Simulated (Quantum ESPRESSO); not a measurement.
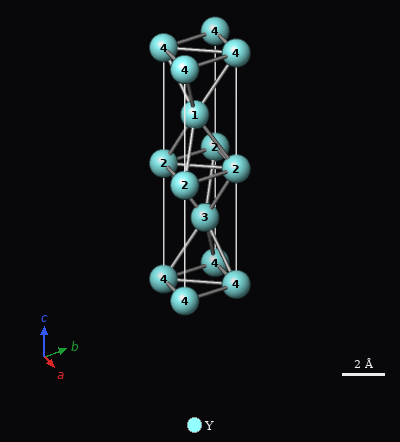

Figure 1. The input geometry (ball-and-stick view of the cell of the calculation, seen slightly off an axis; atoms are numbered from 1 in the order of the input). An atom can appear more than once, as a periodic image.

# Run report: Y, band-structure run

System: Y (P6₃/mmc, 4 atoms in the cell).
Method: Kohn-Sham DFT of a periodic cell, LDA, spin-orbit coupling, PseudoDojo 0.4 FR PBEsol stringent, no spin polarisation (Quantum ESPRESSO 7.5).

The structure derives from a Materials Project entry.

### The input
```
&CONTROL
  calculation = 'scf'
  prefix = 'pwscf'
  outdir = './tmp'
  pseudo_dir = './pseudo'
  tprnfor = .true.
  tstress = .true.
  disk_io = 'low'
/
&SYSTEM
  ibrav = 0
  nat = 4
  ntyp = 1
  ecutwfc = 72
  nbnd = 62
  input_dft = 'pz'
  occupations = 'smearing'
  smearing = 'mp'
  degauss = 0.00367493
  noncolin = .true.
  lspinorb = .true.
/
&ELECTRONS
  conv_thr = 8d-10
  electron_maxstep = 120
  mixing_beta = 0.5
/
ATOMIC_SPECIES
Y     88.9058 Y.upf
CELL_PARAMETERS angstrom
   3.6425441402    0.0000000000    0.0000000000
  -1.8212720701    3.1545357598    0.0000000000
   0.0000000000    0.0000000000   11.8441303500
ATOMIC_POSITIONS angstrom
Y      1.8212720703    1.0515119198    8.8830977625
Y      0.0000000000    0.0000000000    5.9220651750
Y     -0.0000000002    2.1030238400    2.9610325875
Y      0.0000000000    0.0000000000    0.0000000000
K_POINTS automatic
4 4 2 0 0 0
```

### File bands.in
```
&CONTROL
  calculation = 'bands'
  prefix = 'pwscf'
  outdir = './tmp'
  pseudo_dir = './pseudo'
  disk_io = 'low'
  verbosity = 'high'
/
&SYSTEM
  ibrav = 0
  nat = 4
  ntyp = 1
  ecutwfc = 72
  nbnd = 62
  input_dft = 'pz'
  occupations = 'smearing'
  smearing = 'mp'
  degauss = 0.00367493
  noncolin = .true.
  lspinorb = .true.
/
&ELECTRONS
  conv_thr = 1d-08
  electron_maxstep = 120
  mixing_beta = 0.5
  diago_full_acc = .true.
/
ATOMIC_SPECIES
Y     88.9058 Y.upf
CELL_PARAMETERS angstrom
   3.6425441402    0.0000000000    0.0000000000
  -1.8212720701    3.1545357598    0.0000000000
   0.0000000000    0.0000000000   11.8441303500
ATOMIC_POSITIONS angstrom
Y      1.8212720703    1.0515119198    8.8830977625
Y      0.0000000000    0.0000000000    5.9220651750
Y     -0.0000000002    2.1030238400    2.9610325875
Y      0.0000000000    0.0000000000    0.0000000000
K_POINTS crystal
60
 0.0000000000  0.0000000000  0.0000000000 1
 0.0555555556  0.0000000000  0.0000000000 1
 0.1111111111  0.0000000000  0.0000000000 1
 0.1666666667  0.0000000000  0.0000000000 1
 0.2222222222  0.0000000000  0.0000000000 1
 0.2777777778  0.0000000000  0.0000000000 1
 0.3333333333  0.0000000000  0.0000000000 1
 0.3888888889  0.0000000000  0.0000000000 1
 0.4444444444  0.0000000000  0.0000000000 1
 0.5000000000  0.0000000000  0.0000000000 1
 0.4666666667  0.0666666667  0.0000000000 1
 0.4333333333  0.1333333333  0.0000000000 1
 0.4000000000  0.2000000000  0.0000000000 1
 0.3666666667  0.2666666667  0.0000000000 1
 0.3333333333  0.3333333333  0.0000000000 1
 0.3000000000  0.3000000000  0.0000000000 1
 0.2666666667  0.2666666667  0.0000000000 1
 0.2333333333  0.2333333333  0.0000000000 1
 0.2000000000  0.2000000000  0.0000000000 1
 0.1666666667  0.1666666667  0.0000000000 1
 0.1333333333  0.1333333333  0.0000000000 1
 0.1000000000  0.1000000000  0.0000000000 1
 0.0666666667  0.0666666667  0.0000000000 1
 0.0333333333  0.0333333333  0.0000000000 1
 0.0000000000  0.0000000000  0.0000000000 1
 0.0000000000  0.0000000000  0.2500000000 1
 0.0000000000  0.0000000000  0.5000000000 1
 0.0555555556  0.0000000000  0.5000000000 1
 0.1111111111  0.0000000000  0.5000000000 1
 0.1666666667  0.0000000000  0.5000000000 1
 0.2222222222  0.0000000000  0.5000000000 1
 0.2777777778  0.0000000000  0.5000000000 1
 0.3333333333  0.0000000000  0.5000000000 1
 0.3888888889  0.0000000000  0.5000000000 1
 0.4444444444  0.0000000000  0.5000000000 1
 0.5000000000  0.0000000000  0.5000000000 1
 0.4666666667  0.0666666667  0.5000000000 1
 0.4333333333  0.1333333333  0.5000000000 1
 0.4000000000  0.2000000000  0.5000000000 1
 0.3666666667  0.2666666667  0.5000000000 1
 0.3333333333  0.3333333333  0.5000000000 1
 0.3076923077  0.3076923077  0.5000000000 1
 0.2820512821  0.2820512821  0.5000000000 1
 0.2564102564  0.2564102564  0.5000000000 1
 0.2307692308  0.2307692308  0.5000000000 1
 0.2051282051  0.2051282051  0.5000000000 1
 0.1794871795  0.1794871795  0.5000000000 1
 0.1538461538  0.1538461538  0.5000000000 1
 0.1282051282  0.1282051282  0.5000000000 1
 0.1025641026  0.1025641026  0.5000000000 1
 0.0769230769  0.0769230769  0.5000000000 1
 0.0512820513  0.0512820513  0.5000000000 1
 0.0256410256  0.0256410256  0.5000000000 1
 0.0000000000  0.0000000000  0.5000000000 1
 0.5000000000  0.0000000000  0.5000000000 1
 0.5000000000  0.0000000000  0.2500000000 1
 0.5000000000  0.0000000000  0.0000000000 1
 0.3333333333  0.3333333333  0.0000000000 1
 0.3333333333  0.3333333333  0.2500000000 1
 0.3333333333  0.3333333333  0.5000000000 1
```

Machine: 1 thread of AMD EPYC (Zen 3), 24 GiB of memory available, shared host.

Run as:
```bash
OMP_NUM_THREADS=1 pw.x -in pw.in > pw.out
OMP_NUM_THREADS=1 pw.x -in bands.in > bands.out
```

### Output
```
This program is part of the open-source Quantum ESPRESSO suite
     for quantum simulation of materials; please cite
         "P. Giannozzi et al., J. Phys.:Condens. Matter 21 395502 (2009);
         "P. Giannozzi et al., J. Phys.:Condens. Matter 29 465901 (2017);
         "P. Giannozzi et al., J. Chem. Phys. 152 154105 (2020);
          URL
     in publications or presentations arising from this work. More details at

     IMPORTANT: XC functional enforced from input :
     Exchange-correlation= PZ
                           (   1   1   0   0   0   0   0)
     Any further DFT definition will be discarded
     Please, verify this is what you really want

     Message from routine setup:
     using ibrav=0 with symmetry is DISCOURAGED, use correct ibrav instead

     G-vector sticks info
     --------------------
     sticks:   dense  smooth     PW     G-vecs:    dense   smooth      PW
     Sum         955     955    265                75823    75823   11417

     Using Slab Decomposition

     bravais-lattice index     =            0
     lattice parameter (alat)  =       6.8834  a.u.
     unit-cell volume          =     918.4173 (a.u.)^3
     number of atoms/cell      =            4
     number of atomic types    =            1
     number of electrons       =        44.00
     number of Kohn-Sham states=           62
     kinetic-energy cutoff     =      72.0000  Ry
     charge density cutoff     =     288.0000  Ry
     scf convergence threshold =      8.0E-10
     mixing beta               =       0.5000
     number of iterations used =            8  plain     mixing
     Exchange-correlation= PZ
                           (   1   1   0   0   0   0   0)
     Non magnetic calculation with spin-orbit

     celldm(1)=   6.883411  celldm(2)=   0.000000  celldm(3)=   0.000000
     celldm(4)=   0.000000  celldm(5)=   0.000000  celldm(6)=   0.000000

     crystal axes: (cart. coord. in units of alat)
               a(1) = (   1.000000   0.000000   0.000000 )
               a(2) = (  -0.500000   0.866025   0.000000 )
               a(3) = (   0.000000   0.000000   3.251609 )

     reciprocal axes: (cart. coord. in units 2 pi/alat)
               b(1) = (  1.000000  0.577350 -0.000000 )
               b(2) = (  0.000000  1.154701  0.000000 )
               b(3) = (  0.000000 -0.000000  0.307540 )

     PseudoPot. # 1 for Y  read from file:
     Y.upf
     Pseudo is Norm-conserving + core correction, Zval = 11.0
     Generated using ONCVPSP code by D. R. Hamann
     Using radial grid of 1766 points, 10 beta functions with:
                l(1) =   0
                l(2) =   0
                l(3) =   1
                l(4) =   1
                l(5) =   1
                l(6) =   1
                l(7) =   2
                l(8) =   2
                l(9) =   2
               l(10) =   2

     atomic species   valence    mass     pseudopotential
     Y                11.00    88.90580     Y ( 1.00)

     24 Sym. Ops., with inversion, found (12 have fractional translation)

   Cartesian axes

     site n.     atom                  positions (alat units)
         1        Y      tau(   1) = (   0.5000000   0.2886751   2.4387070  )
         2        Y      tau(   2) = (   0.0000000   0.0000000   1.6258046  )
         3        Y      tau(   3) = (  -0.0000000   0.5773503   0.8129023  )
         4        Y      tau(   4) = (   0.0000000   0.0000000   0.0000000  )

     number of k points=     8  Methfessel-Paxton smearing, width (Ry)=  0.0037
                       cart. coord. in units 2pi/alat
        k(    1) = (   0.0000000   0.0000000   0.0000000), wk =   0.0312500
        k(    2) = (   0.0000000   0.0000000  -0.1537700), wk =   0.0312500
        k(    3) = (   0.0000000   0.2886751   0.0000000), wk =   0.1875000
        k(    4) = (   0.0000000   0.2886751  -0.1537700), wk =   0.1875000
        k(    5) = (   0.0000000  -0.5773503   0.0000000), wk =   0.0937500
        k(    6) = (   0.0000000  -0.5773503  -0.1537700), wk =   0.0937500
        k(    7) = (   0.2500000   0.4330127   0.0000000), wk =   0.1875000
        k(    8) = (   0.2500000   0.4330127  -0.1537700), wk =   0.1875000

     Dense  grid:    75823 G-vectors     FFT dimensions: (  40,  40, 128)

     Initial potential from superposition of free atoms

     starting charge      43.9835, renormalised to      44.0000
     Starting wfcs are   80 randomized atomic wfcs

     Self-consistent Calculation

     iteration #  1     ecut=    72.00 Ry     beta= 0.50
     Davidson diagonalization with overlap
     ethr =  1.00E-02,  avg # of iterations =  2.6

     Threshold (ethr) on eigenvalues was too large:
     Diagonalizing with lowered threshold

     Davidson diagonalization with overlap
     ethr =  3.33E-05,  avg # of iterations =  5.8

     total energy              =    -326.10109455 Ry
     estimated scf accuracy    <       0.03089457 Ry

     iteration #  2     ecut=    72.00 Ry     beta= 0.50
     Davidson diagonalization with overlap
     ethr =  7.02E-05,  avg # of iterations =  1.9

     total energy              =    -326.10300697 Ry
     estimated scf accuracy    <       0.00350524 Ry

     iteration #  3     ecut=    72.00 Ry     beta= 0.50
     Davidson diagonalization with overlap
     ethr =  7.97E-06,  avg # of iterations =  6.2

     total energy              =    -326.10243769 Ry
     estimated scf accuracy    <       0.02444603 Ry

     iteration #  4     ecut=    72.00 Ry     beta= 0.50
     Davidson diagonalization with overlap
     ethr =  7.97E-06,  avg # of iterations =  5.6

     total energy              =    -326.10418995 Ry
     estimated scf accuracy    <       0.00020745 Ry

     iteration #  5     ecut=    72.00 Ry     beta= 0.50
     Davidson diagonalization with overlap
     ethr =  4.71E-07,  avg # of iterations =  5.4

     total energy              =    -326.10421029 Ry
     estimated scf accuracy    <       0.00053390 Ry

     iteration #  6     ecut=    72.00 Ry     beta= 0.50
     Davidson diagonalization with overlap
     ethr =  4.71E-07,  avg # of iterations =  1.8

     total energy              =    -326.10426451 Ry
     estimated scf accuracy    <       0.00001715 Ry

     iteration #  7     ecut=    72.00 Ry     beta= 0.50
     Davidson diagonalization with overlap
     ethr =  3.90E-08,  avg # of iterations =  3.8

     total energy              =    -326.10426047 Ry
     estimated scf accuracy    <       0.00004019 Ry

     iteration #  8     ecut=    72.00 Ry     beta= 0.50
     Davidson diagonalization with overlap
     ethr =  3.90E-08,  avg # of iterations =  1.6

     total energy              =    -326.10426409 Ry
     estimated scf accuracy    <       0.00000065 Ry

     iteration #  9     ecut=    72.00 Ry     beta= 0.50
     Davidson diagonalization with overlap
     ethr =  1.48E-09,  avg # of iterations =  3.5

     total energy              =    -326.10426427 Ry
     estimated scf accuracy    <       0.00000005 Ry

     iteration # 10     ecut=    72.00 Ry     beta= 0.50
     Davidson diagonalization with overlap
     ethr =  1.08E-10,  avg # of iterations =  4.6

     total energy              =    -326.10426428 Ry
     estimated scf accuracy    <          7.1E-09 Ry

     iteration # 11     ecut=    72.00 Ry     beta= 0.50
     Davidson diagonalization with overlap
     ethr =  1.61E-11,  avg # of iterations =  2.9

     End of self-consistent calculation

          k = 0.0000 0.0000 0.0000 (  9517 PWs)   bands (ev):

   -33.6262 -33.6262 -33.6051 -33.6051 -33.5886 -33.5886 -33.5673 -33.5673
   -14.6483 -14.6483 -14.5419 -14.5419 -14.5244 -14.5244 -14.4296 -14.4296
   -13.3057 -13.3057 -13.1509 -13.1509 -13.1292 -13.1292 -13.0317 -13.0317
   -12.9998 -12.9998 -12.9911 -12.9911 -12.9589 -12.9589 -12.9495 -12.9495
     4.3048   4.3048   5.6241   5.6241   5.6262   5.6262   7.0029   7.0029
     9.5648   9.5648   9.6290   9.6290   9.6796   9.6796  10.4354  10.4354
    10.4939  10.4939  10.5016  10.5016  10.5449  10.5449  10.6257  10.6257
    10.8072  10.8072  10.8785  10.8785  10.9174  10.9174

          k = 0.0000 0.0000-0.1538 (  9492 PWs)   bands (ev):

   -33.6184 -33.6184 -33.6184 -33.6184 -33.5751 -33.5751 -33.5751 -33.5751
   -14.6136 -14.6136 -14.6136 -14.6136 -14.4585 -14.4585 -14.4585 -14.4585
   -13.2599 -13.2599 -13.2599 -13.2599 -13.0213 -13.0213 -13.0213 -13.0213
   -13.0078 -13.0078 -13.0078 -13.0078 -12.9695 -12.9695 -12.9695 -12.9695
     4.6717   4.6717   4.6717   4.6717   6.6378   6.6378   6.6378   6.6378
     9.4072   9.4072   9.4072   9.4072  10.2765  10.2765  10.2765  10.2765
    10.5405  10.5405  10.5405  10.5405  10.6039  10.6040  10.6040  10.6040
    10.7436  10.7436  10.7436  10.7436  10.7946  10.7946

          k = 0.0000 0.2887 0.0000 (  9474 PWs)   bands (ev):

   -33.6013 -33.6013 -33.5870 -33.5870 -33.5705 -33.5705 -33.5561 -33.5561
   -14.6665 -14.6665 -14.6031 -14.6031 -14.5868 -14.5868 -14.5220 -14.5220
   -13.3119 -13.3119 -13.2260 -13.2260 -13.2109 -13.2109 -13.1322 -13.1322
   -13.1167 -13.1167 -13.0727 -13.0727 -13.0586 -13.0586 -12.9906 -12.9906
     5.5036   5.5036   6.5915   6.5915   6.5945   6.5945   8.0131   8.0131
     8.7063   8.7063   9.0687   9.0687   9.3375   9.3375   9.3506   9.3506
     9.7747   9.7747   9.8178   9.8178  10.6188  10.6188  10.7894  10.7894
    10.8937  10.8937  11.3287  11.3287  11.4650  11.4650

          k = 0.0000 0.2887-0.1538 (  9488 PWs)   bands (ev):

   -33.5957 -33.5957 -33.5957 -33.5957 -33.5617 -33.5617 -33.5617 -33.5617
   -14.6460 -14.6460 -14.6460 -14.6460 -14.5432 -14.5432 -14.5432 -14.5432
   -13.2846 -13.2846 -13.2846 -13.2846 -13.1505 -13.1505 -13.1505 -13.1505
   -13.1122 -13.1122 -13.1122 -13.1122 -13.0126 -13.0126 -13.0126 -13.0126
     5.7967   5.7967   5.7967   5.7967   7.5726   7.5726   7.5726   7.5726
     8.7580   8.7580   8.7580   8.7580   9.4129   9.4129   9.4129   9.4129
     9.9358   9.9358   9.9358   9.9358  10.5458  10.5458  10.5458  10.5458
    11.0516  11.0516  11.0516  11.0516  11.6787  11.6787

          k = 0.0000-0.5774 0.0000 (  9474 PWs)   bands (ev):

   -33.5729 -33.5729 -33.5688 -33.5688 -33.5522 -33.5522 -33.5481 -33.5481
   -14.6873 -14.6873 -14.6652 -14.6652 -14.6584 -14.6584 -14.6391 -14.6391
   -13.3281 -13.3281 -13.3170 -13.3170 -13.3066 -13.3066 -13.2888 -13.2888
   -13.1665 -13.1665 -13.1306 -13.1306 -13.0808 -13.0808 -13.0349 -13.0349
     7.0459   7.0459   7.2172   7.2172   7.6662   7.6662   7.7326   7.7326
     8.4026   8.4026   8.4713   8.4713   8.6434   8.6434   9.2987   9.2987
     9.6449   9.6449  10.2278  10.2278  10.4415  10.4415  10.6305  10.6305
    10.6486  10.6486  11.6578  11.6578  11.6579  11.6579

          k = 0.0000-0.5774-0.1538 (  9464 PWs)   bands (ev):

   -33.5711 -33.5711 -33.5711 -33.5711 -33.5500 -33.5500 -33.5500 -33.5500
   -14.6791 -14.6791 -14.6791 -14.6791 -14.6459 -14.6459 -14.6459 -14.6459
   -13.3222 -13.3222 -13.3222 -13.3222 -13.2997 -13.2997 -13.2997 -13.2997
   -13.1491 -13.1491 -13.1491 -13.1491 -13.0556 -13.0556 -13.0556 -13.0556
     7.2530   7.2530   7.2530   7.2530   7.5131   7.5131   7.5131   7.5131
     8.3122   8.3122   8.3122   8.3122   9.1618   9.1618   9.1618   9.1618
    10.1048  10.1048  10.1048  10.1048  10.4488  10.4488  10.4488  10.4488
    10.7611  10.7611  10.7611  10.7611  12.9885  12.9885

          k = 0.2500 0.4330 0.0000 (  9445 PWs)   bands (ev):

   -33.5731 -33.5731 -33.5688 -33.5688 -33.5522 -33.5522 -33.5480 -33.5480
   -14.6817 -14.6817 -14.6654 -14.6654 -14.6512 -14.6512 -14.6253 -14.6253
   -13.3211 -13.3211 -13.3086 -13.3086 -13.2749 -13.2749 -13.2567 -13.2567
   -13.2128 -13.2128 -13.1298 -13.1298 -13.1050 -13.1050 -13.0848 -13.0848
     7.3242   7.3242   7.7343   7.7343   7.7356   7.7356   8.3029   8.3029
     8.5541   8.5541   8.5919   8.5919   9.1021   9.1021   9.1904   9.1904
     9.3704   9.3704   9.5076   9.5076   9.6852   9.6852  10.0539  10.0539
    10.9119  10.9119  10.9413  10.9413  12.2396  12.2397

          k = 0.2500 0.4330-0.1538 (  9490 PWs)   bands (ev):

   -33.5712 -33.5712 -33.5712 -33.5712 -33.5499 -33.5499 -33.5499 -33.5499
   -14.6784 -14.6784 -14.6745 -14.6745 -14.6374 -14.6374 -14.6334 -14.6334
   -13.3297 -13.3297 -13.2953 -13.2953 -13.2800 -13.2800 -13.2608 -13.2608
   -13.1955 -13.1955 -13.1501 -13.1501 -13.1068 -13.1068 -13.0757 -13.0757
     7.4209   7.4209   7.4293   7.4293   8.1102   8.1102   8.1213   8.1213
     8.7563   8.7563   8.7659   8.7659   8.8063   8.8063   8.8097   8.8097
     9.6088   9.6088   9.6170   9.6170   9.8493   9.8493   9.8671   9.8671
    11.0079  11.0079  11.0374  11.0374  11.9320  11.9329

     the Fermi energy is     8.8099 ev

!    total energy              =    -326.10426428 Ry
     estimated scf accuracy    <          2.0E-10 Ry
     smearing contrib. (-TS)   =      -0.00008373 Ry
     internal energy E=F+TS    =    -326.10418055 Ry

     The total energy is F=E-TS. E is the sum of the following terms:
     one-electron contribution =     -88.66152394 Ry
     hartree contribution      =      53.61306475 Ry
     xc contribution           =     -62.76858867 Ry
     ewald contribution        =    -228.28713269 Ry

     convergence has been achieved in  11 iterations

     Forces acting on atoms (cartesian axes, Ry/au):

     atom    1 type  1   force =     0.00000000    0.00000000    0.00000000
     atom    2 type  1   force =     0.00000000   -0.00000000    0.00000000
     atom    3 type  1   force =     0.00000000    0.00000000    0.00000000
     atom    4 type  1   force =     0.00000000   -0.00000000    0.00000000

     Total force =     0.000000     Total SCF correction =     0.000000

     Computing stress (Cartesian axis) and pressure

          total   stress  (Ry/bohr**3)                   (kbar)     P=      -48.64
  -0.00032926   0.00000000   0.00000000          -48.44        0.00        0.00
   0.00000000  -0.00032926  -0.00000000            0.00      -48.44       -0.00
   0.00000000  -0.00000000  -0.00033352            0.00       -0.00      -49.06

=------------------------------------------------------------------------------=
   JOB DONE.
=------------------------------------------------------------------------------=
```

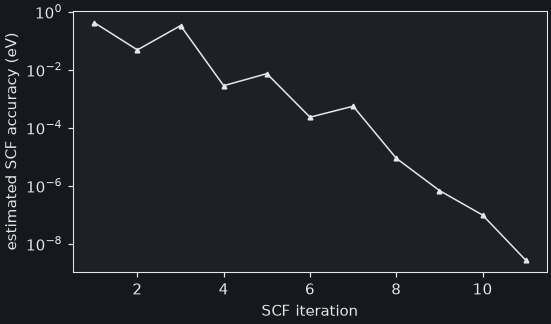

Figure 2. Convergence of the self-consistent field: estimated SCF accuracy against the iteration. The field takes 11 iterations in all.

### Results in brief

- outcome: converged
- space group (tolerance 0.01 Å): P6₃/mmc (194)
- electrons treated: 44
- free energy: −4436.8745 eV
- gap on the k-point mesh: none (metallic)
- pressure: −4.86 GPa
- largest force (length of the vector): under 0.001 eV/Å
- wall time: 17 min
- peak memory: 1.2 GiB

### Remarks

Further notes kept with the run: potentials made for another functional; eigenvalues not converged. Points of doubt noted for this run: coarse mesh; potentials made for another functional. The k-point mesh may be coarse for a cell of this size, so the results may not be converged.
